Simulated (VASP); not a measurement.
**Run report: ZnCo₃C, optical-spectrum calculation (part 3 of 5)**

Continued. System: ZnCo₃C (Pm-3m, 5 atoms in the cell). Method: Kohn-Sham DFT of a periodic cell, PBE, DFT+U, VASP PAW PBE potentials, materialsproject, spin-polarised (VASP 6.6.1); cutoff 520 eV, 7×7×7 k-mesh, fermi-dirac of 0.1 eV, collinear spins. The structure derives from a Materials Project entry.

Geometry of the input (Å; fractional positions):
```
3.7270  0.0000  0.0000
0.0000  3.7270  0.0000
0.0000  0.0000  3.7270
Zn 0.0000  0.0000  0.0000
Co 0.5000  0.0000  0.5000
Co 0.0000  0.5000  0.5000
Co 0.5000  0.5000  0.0000
C  0.5000  0.5000  0.5000
```

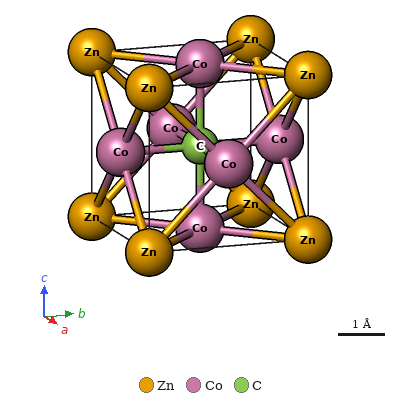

Fig. 1: The structure (ball-and-stick view of the cell of the calculation, seen slightly off an axis).

## Parts of OUTCAR, continued
```
 k-point    20 :       0.4286    0.4286    0.4286
  band No.  band energies     occupation
      1      -2.4544      1.00000
      2       0.8672      1.00000
      3       0.8672      1.00000
      4       1.0134      1.00000
      5       1.5793      1.00000
      6       1.5793      1.00000
      7       1.8637      1.00000
      8       1.8638      1.00000
      9       1.8786      1.00000
     10       4.2619      1.00000
     11       5.0714      1.00000
     12       5.0716      1.00000
     13       5.2491      1.00000
     14       5.8505      1.00000
     15       6.2180      1.00000
     16       6.2181      1.00000
     17       7.2332      1.00000
     18       7.2332      1.00000
     19       7.6476      1.00000
     20       9.5632      0.01878
     21       9.5819      0.01563
     22       9.5820      0.01562
     23      10.9869      0.00000
     24      10.9870      0.00000
     25      12.0929      0.00000
     26      12.0930      0.00000
     27      12.2265      0.00000
     28      13.7614      0.00000
     29      18.7014      0.00000
     30      19.1777      0.00000
     31      19.1777      0.00000
     32      22.8674      0.00000
     33      26.1809      0.00000
 [bands above 33 left out]

------------------------ aborting loop because EDIFF is reached ----------------------------------------

  FORCE on cell =-STRESS in cart. coord.  units (eV):
  Direction    XX          YY          ZZ          XY          YZ          ZX
  --------------------------------------------------------------------------------------
  -------------------------------------------------------------------------------------
  Total        5.8958698      5.8958698      5.8958698      0.0000000     -0.0000000      0.0000000
  in kB      182.4720035    182.4720035    182.4720035      0.0000000     -0.0000000      0.0000000
  external PRESSURE =     182.4720035 kB  Pullay stress =       0.0000000 kB

 VOLUME and BASIS-vectors are now :
 -----------------------------------------------------------------------------
  energy-cutoff  :      520.00
  volume of cell :       51.77
      direct lattice vectors                 reciprocal lattice vectors
     3.726954360  0.000000000  0.000000000     0.268315601  0.000000000  0.000000000
     0.000000000  3.726954360  0.000000000     0.000000000  0.268315601  0.000000000
     0.000000000  0.000000000  3.726954360     0.000000000  0.000000000  0.268315601

 POSITION                                       TOTAL-FORCE (eV/Angst)
 -----------------------------------------------------------------------------------
      0.00000      0.00000      0.00000         0.000000      0.000000      0.000000
      1.86348      0.00000      1.86348         0.000000      0.000000      0.000000
      0.00000      1.86348      1.86348         0.000000      0.000000      0.000000
      1.86348      1.86348      0.00000         0.000000      0.000000      0.000000
      1.86348      1.86348      1.86348         0.000000      0.000000      0.000000
 -----------------------------------------------------------------------------------
    total drift:                                0.000000      0.000000      0.000000

  FREE ENERGIE OF THE ION-ELECTRON SYSTEM (eV)
  ---------------------------------------------------
  free  energy   TOTEN  =       -19.7478735757 eV

  energy  without entropy=      -19.7121333489  energy(sigma->0) =      -19.73000346

 electrical conductivity sigma (Mega S m-1) (frequency dependency in vasprun.xml)
  --------------------------------------------------------------------------------------
       0.026       0.000      -0.000
       0.000       0.026       0.000
      -0.000       0.000       0.026

  frequency dependent IMAGINARY DIELECTRIC FUNCTION (independent particle, no local field effects) density-density
     E(ev)      X         Y         Z        XY        YZ        ZX
  --------------------------------------------------------------------------------------------------------------
     0.00000     0.00000     0.00000     0.00000     0.00000     0.00000     0.00000
     0.60125     9.14301     9.14301     9.14301     0.00000     0.00000    -0.00000
     1.20250    15.29563    15.29563    15.29563     0.00000    -0.00000     0.00000
     1.80374    10.72062    10.72062    10.72062     0.00000     0.00000    -0.00000
     2.40499     9.83424     9.83424     9.83424     0.00000    -0.00000    -0.00000
     3.00624     8.33311     8.33311     8.33311    -0.00000    -0.00000    -0.00000
     3.60749    10.98680    10.98680    10.98680    -0.00000     0.00000    -0.00000
     4.20874    10.74207    10.74207    10.74207    -0.00000    -0.00000    -0.00000
     4.80999    11.88227    11.88227    11.88227    -0.00000    -0.00000    -0.00000
     5.41123     9.69376     9.69376     9.69376     0.00000    -0.00000     0.00000
     6.01248     9.25240     9.25240     9.25240     0.00000     0.00000     0.00000
     6.61373     7.18559     7.18559     7.18559     0.00000     0.00000    -0.00000
     7.21498     4.73817     4.73817     4.73817    -0.00000    -0.00000    -0.00000
     7.81623     4.55419     4.55419     4.55419    -0.00000     0.00000     0.00000
     8.41748     3.77037     3.77037     3.77037     0.00000     0.00000    -0.00000
     9.01872     3.79753     3.79753     3.79753    -0.00000    -0.00000     0.00000
     9.61997     3.17397     3.17397     3.17397     0.00000     0.00000     0.00000
    10.22122     2.35905     2.35905     2.35905    -0.00000     0.00000    -0.00000
    10.82247     2.50006     2.50006     2.50006     0.00000     0.00000    -0.00000
    11.42372     2.42510     2.42510     2.42510     0.00000    -0.00000    -0.00000
    12.02496     2.26220     2.26220     2.26220     0.00000     0.00000    -0.00000
    12.62621     2.04623     2.04623     2.04623     0.00000     0.00000    -0.00000
    13.22746     1.71260     1.71260     1.71260    -0.00000    -0.00000     0.00000
    13.82871     1.59059     1.59059     1.59059    -0.00000     0.00000     0.00000
    14.42996     1.51234     1.51234     1.51234    -0.00000    -0.00000     0.00000
    15.03121     1.15963     1.15963     1.15963    -0.00000    -0.00000    -0.00000
    15.63245     1.15808     1.15808     1.15808    -0.00000    -0.00000    -0.00000
    16.23370     1.08665     1.08665     1.08665    -0.00000    -0.00000    -0.00000
    16.83495     0.90992     0.90992     0.90992    -0.00000    -0.00000    -0.00000
    17.43620     0.67672     0.67672     0.67672    -0.00000    -0.00000    -0.00000
    18.03745     0.77307     0.77307     0.77307    -0.00000    -0.00000     0.00000
    18.63870     0.75598     0.75598     0.75598     0.00000    -0.00000     0.00000
    19.23994     0.87737     0.87737     0.87737    -0.00000    -0.00000     0.00000
    19.84119     0.75266     0.75266     0.75266     0.00000     0.00000    -0.00000
    20.44244     0.76331     0.76331     0.76331     0.00000    -0.00000     0.00000
    21.04369     1.02019     1.02019     1.02019     0.00000     0.00000    -0.00000
    21.64494     1.15246     1.15246     1.15246     0.00000     0.00000    -0.00000
    22.24618     1.12705     1.12705     1.12705     0.00000     0.00000    -0.00000
    22.84743     0.95436     0.95436     0.95436     0.00000     0.00000    -0.00000
    23.44868     0.86629     0.86629     0.86629    -0.00000     0.00000    -0.00000
    24.04993     0.70707     0.70707     0.70707     0.00000     0.00000    -0.00000
    24.65118     0.80669     0.80669     0.80669     0.00000     0.00000    -0.00000
    25.25243     0.69600     0.69600     0.69600    -0.00000    -0.00000    -0.00000
    25.85367     0.70236     0.70236     0.70236    -0.00000     0.00000    -0.00000
    26.45492     0.59004     0.59004     0.59004     0.00000    -0.00000     0.00000
    27.05617     0.46791     0.46791     0.46791     0.00000    -0.00000    -0.00000
    27.65742     0.42423     0.42423     0.42423     0.00000     0.00000     0.00000
    28.25867     0.48472     0.48472     0.48472    -0.00000    -0.00000     0.00000
    28.85992     0.48095     0.48095     0.48095     0.00000     0.00000     0.00000
    29.46116     0.42990     0.42990     0.42990     0.00000     0.00000    -0.00000
    30.06241     0.40357     0.40357     0.40357     0.00000     0.00000     0.00000
    30.66366     0.35846     0.35846     0.35846     0.00000    -0.00000     0.00000
    31.26491     0.39167     0.39167     0.39167     0.00000     0.00000     0.00000
    31.86616     0.41710     0.41710     0.41710     0.00000    -0.00000     0.00000
    32.46740     0.34741     0.34741     0.34741    -0.00000    -0.00000     0.00000
    33.06865     0.34119     0.34119     0.34119    -0.00000    -0.00000     0.00000
    33.66990     0.34318     0.34318     0.34318    -0.00000    -0.00000     0.00000
    34.27115     0.32213     0.32213     0.32213    -0.00000    -0.00000    -0.00000
    34.87240     0.30588     0.30588     0.30588    -0.00000    -0.00000     0.00000
    35.47365     0.27177     0.27177     0.27177     0.00000     0.00000     0.00000
    36.07489     0.22812     0.22812     0.22812    -0.00000     0.00000     0.00000
    36.67614     0.21233     0.21233     0.21233     0.00000     0.00000    -0.00000
    37.27739     0.20404     0.20404     0.20404    -0.00000    -0.00000    -0.00000
    37.87864     0.14778     0.14778     0.14778     0.00000     0.00000    -0.00000
    38.47989     0.11419     0.11419     0.11419    -0.00000    -0.00000     0.00000
    39.08114     0.10232     0.10232     0.10232    -0.00000    -0.00000     0.00000
    39.68238     0.08197     0.08197     0.08197    -0.00000     0.00000     0.00000
    40.28363     0.06881     0.06881     0.06881     0.00000     0.00000    -0.00000
    40.88488     0.04457     0.04457     0.04457     0.00000    -0.00000     0.00000
    41.48613     0.02675     0.02675     0.02675    -0.00000    -0.00000     0.00000
    42.08738     0.01968     0.01968     0.01968    -0.00000    -0.00000     0.00000
    42.68862     0.01341     0.01341     0.01341    -0.00000     0.00000    -0.00000
    43.28987     0.01273     0.01273     0.01273    -0.00000     0.00000    -0.00000
    43.89112     0.01144     0.01144     0.01144    -0.00000    -0.00000     0.00000
    44.49237     0.00610     0.00610     0.00610     0.00000     0.00000     0.00000
    45.09362     0.01347     0.01347     0.01347    -0.00000    -0.00000    -0.00000
    45.69487     0.00927     0.00927     0.00927     0.00000     0.00000     0.00000
    46.29611     0.00700     0.00700     0.00700    -0.00000    -0.00000    -0.00000
    46.89736     0.00205     0.00205     0.00205     0.00000    -0.00000    -0.00000
    47.49861     0.00137     0.00137     0.00137     0.00000     0.00000    -0.00000
    48.09986     0.00133     0.00133     0.00133     0.00000     0.00000     0.00000
    48.70111     0.00143     0.00143     0.00143     0.00000     0.00000    -0.00000
    49.30236     0.00120     0.00120     0.00120     0.00000     0.00000    -0.00000
    49.90360     0.00071     0.00071     0.00071     0.00000     0.00000     0.00000
    50.50485     0.00065     0.00065     0.00065     0.00000     0.00000    -0.00000
    51.10610     0.00061     0.00061     0.00061     0.00000     0.00000    -0.00000
    51.70735     0.00057     0.00057     0.00057     0.00000     0.00000    -0.00000
    52.30860     0.00054     0.00054     0.00054     0.00000     0.00000    -0.00000
    52.90984     0.00052     0.00052     0.00052     0.00000     0.00000    -0.00000
    53.51109     0.00049     0.00049     0.00049     0.00000     0.00000    -0.00000
    54.11234     0.00047     0.00047     0.00047     0.00000     0.00000    -0.00000
    54.71359     0.00045     0.00045     0.00045     0.00000     0.00000    -0.00000
    55.31484     0.00043     0.00043     0.00043     0.00000     0.00000    -0.00000
    55.91609     0.00041     0.00041     0.00041     0.00000     0.00000    -0.00000
    56.51733     0.00039     0.00039     0.00039     0.00000     0.00000    -0.00000
    57.11858     0.00038     0.00038     0.00038     0.00000     0.00000    -0.00000
    57.71983     0.00036     0.00036     0.00036     0.00000     0.00000    -0.00000
    58.32108     0.00035     0.00035     0.00035     0.00000     0.00000    -0.00000
    58.92233     0.00033     0.00033     0.00033     0.00000     0.00000    -0.00000
    59.52358     0.00032     0.00032     0.00032     0.00000     0.00000    -0.00000

  frequency dependent      REAL DIELECTRIC FUNCTION (independent particle, no local field effects) density-density
     E(ev)        X           Y           Z          XY          YZ          ZX
  --------------------------------------------------------------------------------------------------------------
     0.00000   123.49658   123.49658   123.49658    -0.00000    -0.00000    -0.00000
     0.60125    10.30377    10.30377    10.30377     0.00000     0.00000     0.00000
     1.20250    19.97235    19.97235    19.97235     0.00000     0.00000     0.00000
     1.80374     6.80316     6.80316     6.80316    -0.00000     0.00000     0.00000
     2.40499     6.53237     6.53237     6.53237    -0.00000     0.00000    -0.00000
     3.00624     9.43640     9.43640     9.43640    -0.00000    -0.00000    -0.00000
     3.60749     5.00576     5.00576     5.00576     0.00000    -0.00000     0.00000
     4.20874     4.81339     4.81339     4.81339     0.00000     0.00000     0.00000
     4.80999     1.37615     1.37615     1.37615     0.00000     0.00000     0.00000
     5.41123     0.36199     0.36199     0.36199     0.00000    -0.00000     0.00000
     6.01248    -0.97338    -0.97338    -0.97338     0.00000     0.00000     0.00000
     6.61373    -2.45310    -2.45310    -2.45310     0.00000    -0.00000     0.00000
     7.21498    -1.94309    -1.94309    -1.94309    -0.00000     0.00000     0.00000
     7.81623    -1.74298    -1.74298    -1.74298    -0.00000     0.00000     0.00000
     8.41748    -0.87948    -0.87948    -0.87948    -0.00000    -0.00000    -0.00000
     9.01872    -0.98462    -0.98462    -0.98462     0.00000    -0.00000     0.00000
     9.61997    -1.24723    -1.24723    -1.24723     0.00000    -0.00000     0.00000
    10.22122    -0.92347    -0.92347    -0.92347     0.00000     0.00000    -0.00000
    10.82247    -0.68050    -0.68050    -0.68050     0.00000     0.00000     0.00000
    11.42372    -0.57654    -0.57654    -0.57654    -0.00000    -0.00000     0.00000
    12.02496    -0.60918    -0.60918    -0.60918    -0.00000    -0.00000     0.00000
    12.62621    -0.52649    -0.52649    -0.52649    -0.00000    -0.00000     0.00000
    13.22746    -0.53075    -0.53075    -0.53075    -0.00000     0.00000     0.00000
    13.82871    -0.54806    -0.54806    -0.54806     0.00000     0.00000    -0.00000
    14.42996    -0.41582    -0.41582    -0.41582    -0.00000    -0.00000     0.00000
    15.03121    -0.32968    -0.32968    -0.32968    -0.00000     0.00000     0.00000
    15.63245    -0.28454    -0.28454    -0.28454    -0.00000    -0.00000     0.00000
    16.23370    -0.23609    -0.23609    -0.23609     0.00000     0.00000     0.00000
    16.83495    -0.15034    -0.15034    -0.15034    -0.00000    -0.00000     0.00000
    17.43620     0.03108     0.03108     0.03108     0.00000     0.00000     0.00000
    18.03745     0.20764     0.20764     0.20764     0.00000     0.00000     0.00000
    18.63870     0.37660     0.37660     0.37660     0.00000     0.00000     0.00000
    19.23994     0.33934     0.33934     0.33934     0.00000     0.00000     0.00000
    19.84119     0.42490     0.42490     0.42490     0.00000     0.00000     0.00000
    20.44244     0.56897     0.56897     0.56897     0.00000     0.00000     0.00000
    21.04369     0.65077     0.65077     0.65077     0.00000     0.00000     0.00000
    21.64494     0.48366     0.48366     0.48366     0.00000     0.00000     0.00000
    22.24618     0.20021     0.20021     0.20021    -0.00000    -0.00000    -0.00000
    22.84743     0.17724     0.17724     0.17724    -0.00000    -0.00000     0.00000
    23.44868     0.12407     0.12407     0.12407     0.00000     0.00000     0.00000
    24.04993     0.25445     0.25445     0.25445    -0.00000    -0.00000     0.00000
    24.65118     0.26169     0.26169     0.26169     0.00000     0.00000     0.00000
    25.25243     0.17690     0.17690     0.17690    -0.00000    -0.00000     0.00000
    25.85367     0.28546     0.28546     0.28546    -0.00000     0.00000     0.00000
    26.45492     0.06228     0.06228     0.06228    -0.00000     0.00000     0.00000
    27.05617     0.22871     0.22871     0.22871     0.00000    -0.00000     0.00000
    27.65742     0.27815     0.27815     0.27815     0.00000     0.00000     0.00000
    28.25867     0.38067     0.38067     0.38067     0.00000    -0.00000     0.00000
    28.85992     0.30100     0.30100     0.30100     0.00000     0.00000     0.00000
    29.46116     0.34734     0.34734     0.34734    -0.00000     0.00000     0.00000
    30.06241     0.35475     0.35475     0.35475     0.00000     0.00000     0.00000
    30.66366     0.37368     0.37368     0.37368    -0.00000     0.00000     0.00000
    31.26491     0.43735     0.43735     0.43735     0.00000     0.00000     0.00000
    31.86616     0.36783     0.36783     0.36783    -0.00000     0.00000    -0.00000
    32.46740     0.36851     0.36851     0.36851     0.00000     0.00000     0.00000
    33.06865     0.43061     0.43061     0.43061    -0.00000    -0.00000     0.00000
    33.66990     0.43018     0.43018     0.43018     0.00000     0.00000     0.00000
    34.27115     0.41724     0.41724     0.41724    -0.00000     0.00000     0.00000
    34.87240     0.40861     0.40861     0.40861     0.00000     0.00000     0.00000
    35.47365     0.36882     0.36882     0.36882    -0.00000     0.00000     0.00000
    36.07489     0.40618     0.40618     0.40618     0.00000    -0.00000    -0.00000
    36.67614     0.41949     0.41949     0.41949    -0.00000    -0.00000     0.00000
    37.27739     0.40011     0.40011     0.40011    -0.00000    -0.00000    -0.00000
    37.87864     0.41254     0.41254     0.41254    -0.00000    -0.00000     0.00000
    38.47989     0.43949     0.43949     0.43949     0.00000     0.00000    -0.00000
    39.08114     0.45788     0.45788     0.45788     0.00000     0.00000     0.00000
    39.68238     0.48394     0.48394     0.48394     0.00000    -0.00000    -0.00000
    40.28363     0.50435     0.50435     0.50435     0.00000    -0.00000     0.00000
    40.88488     0.51068     0.51068     0.51068     0.00000    -0.00000     0.00000
    41.48613     0.55322     0.55322     0.55322    -0.00000    -0.00000     0.00000
    42.08738     0.57223     0.57223     0.57223    -0.00000    -0.00000     0.00000
    42.68862     0.59758     0.59758     0.59758    -0.00000    -0.00000     0.00000
    43.28987     0.61694     0.61694     0.61694     0.00000    -0.00000     0.00000
    43.89112     0.63435     0.63435     0.63435    -0.00000    -0.00000     0.00000
    44.49237     0.64999     0.64999     0.64999    -0.00000    -0.00000     0.00000
    45.09362     0.66440     0.66440     0.66440     0.00000     0.00000     0.00000
    45.69487     0.67128     0.67128     0.67128     0.00000    -0.00000     0.00000
    46.29611     0.68319     0.68319     0.68319    -0.00000    -0.00000     0.00000
```

Cost: the VASP run behind this (5 atoms in its input) needed 2.2 min (wall time) on one MPI rank of Intel Xeon Platinum 8375C (Ice Lake). The host was shared, so the time is rough.
